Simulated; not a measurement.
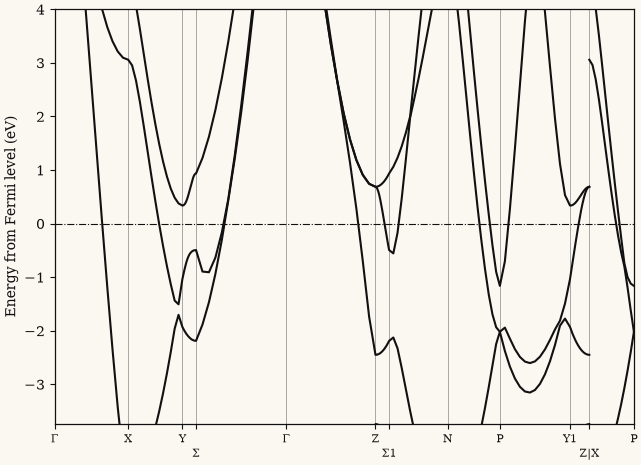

Band structure. Energies are counted from the Fermi level.

Q: Which of these calculations gave it?
A. TaSe2, space group R3m, 3 atoms in the primitive cell (a = 3.472 Å, c = 20.218 Å (hexagonal axes)); revPBE
B. HfTiO4, space group P-4m2, 6 atoms in the cell, relaxed with r2SCAN (a = 3.479 Å, c = 5.190 Å (tetragonal axes)); PBE
C. Ge, space group I4/mmm, 1 atom in the primitive cell (a = 3.217 Å, c = 3.746 Å (tetragonal axes)); LDA

A: C. A metal: 3 bands cross the Fermi level along this path. Bands cross the Fermi level on Γ–X, X–Y, Σ–Γ, Γ–Z, Z–Σ1, Σ1–N, N–P, P–Y1, Y1–Z and X–P, and not on Y–Σ. A body-centred tetragonal lattice: the path Γ–X–Y–Σ–Γ–Z–Σ1–N–P–Y1–Z|X–P runs through the special points of its Brillouin zone.

Method: LDA, built-in PAW, no spin polarisation, no spin-orbit coupling, 12×12×12 k mesh, 420 eV cutoff, Fermi-Dirac smearing of 0.05 eV.

The PAW data sets were made with another functional. The cell is at −4 GPa in this functional. The cell was built by a generator and needn't be a form met in nature. In reduced coordinates of the cell that was run, X is (0, 0, 0.5), Y is (−0.369, 0.369, 0.5), Σ is (−0.434, 0.434, 0.434), Z is (0.5, 0.5, −0.5), Σ1 is (0.434, 0.566, −0.434), N is (0, 0.5, 0), P is (0.25, 0.25, 0.25) and Y1 is (0.5, 0.5, −0.369).

Wall-clock times: LDA band structure, 1.8 s on 2 threads of Arm Neoverse V2; PBE band structure (6 atoms), 4.9 s on 4 threads of Arm Neoverse V2; revPBE band structure (3 atoms), 27 s on one thread of Intel Xeon at 2.3 GHz. The times give a sense of scale, and aren't a controlled comparison. The hosts were shared, so the times are rough. The program was a development build.
